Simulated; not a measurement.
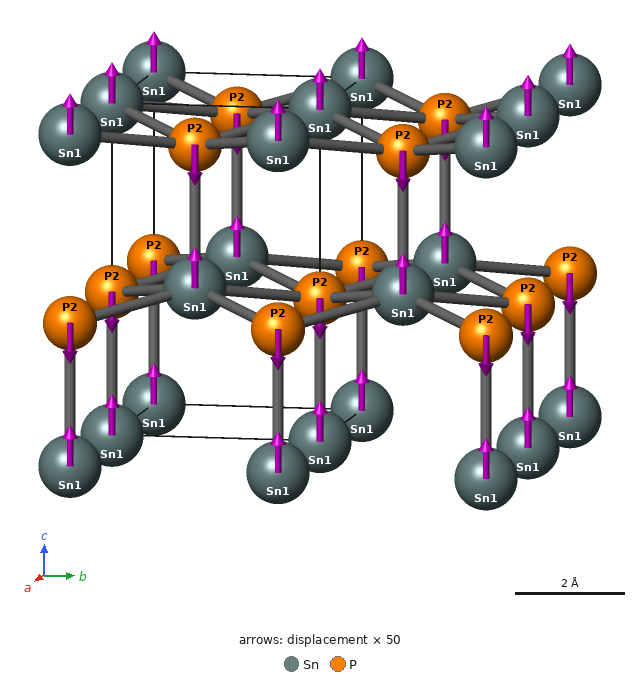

This is a relaxation of crystalline SnP (set up in I4mm). The starting structure is drawn; purple arrows show the displacements (the part carried along by the change of the cell is left out), magnified 50 times.

Style: ball-and-stick. Shown: the conventional cell (2 times the calculation's cell), repeated 2 × 2 × 1 with one cell outlined, slightly off an axis. Lengths and directions refer to the drawn axes.

All numbers below come from an electronic-structure code, DFT PBE, scalar-relativistic, plane waves, PAW.

Input
```yaml
crystal:
  lattice:
    - [-1.9510056415, 1.9510056415, 3.0865085465]
    - [1.9510056415, -1.9510056415, 3.0865085465]
    - [1.9510056415, 1.9510056415, -3.0865085465]
  atoms:
    - { symbol: Sn, position: [-0.0015835642, -0.0015835642, 0.0] }
    - { symbol: P, position: [0.4295835642, 0.4295835642, 0.0] }
basis:
  ecutwfc: 420
kpoints:
  mp_grid: { grid: [20, 20, 20] }
hamiltonian:
  xc: pbe
scf:
  occupations: { method: gaussian, width: 0.1 }
output:
  forces: true
  stress: true
  eigenvalues: true
relax:
  adjacent_minimum: "off"
  f_tol: 0.01
  max_steps: 30
  cell: { stress_tol: 0.1, fix: [volume] }
```

Run as
```bash
dft run input.yaml --threads 1 --pin off --max-ram 2560MiB --backend cpu --events-out ev --progress --plain --runs-dir out
```

### What did the optimiser do to the structure, and how much energy did it gain?

The energy falls by 1.7 meV per cell of the calculation in 2 accepted moves (3 points after the start). Largest force component: 0.072 eV/Å at the start, 0.0035 eV/Å at the end. The pressure goes from −1.88 to −1.53 GPa. At 1 point the geometry stayed and the basis and grid were re-selected for the new cell (energy shift of less than 0.05 meV per cell of the calculation at most each time). The largest moves relative to the cell, 0.015 Å, are those of Sn1 and P2. P2 goes along −c. Largest moves by element: P 0.015 Å, Sn 0.015 Å. The drawn cell changes at constant volume: a = b 3.902 → 3.888 Å (−0.4 %), c 6.173 → 6.219 Å (+0.7 %). Near-neighbour distances that change, for instance: Sn1–P2 2.662 → 2.651 Å, Sn1–P2 (another image) 2.792 → 2.787 Å. The space group stays I4mm (No. 107). The run took 2.4 min on 1 thread of Intel(R) Xeon(R) Processor @ 2.70GHz, on a shared host, peak memory 0.81 GiB.
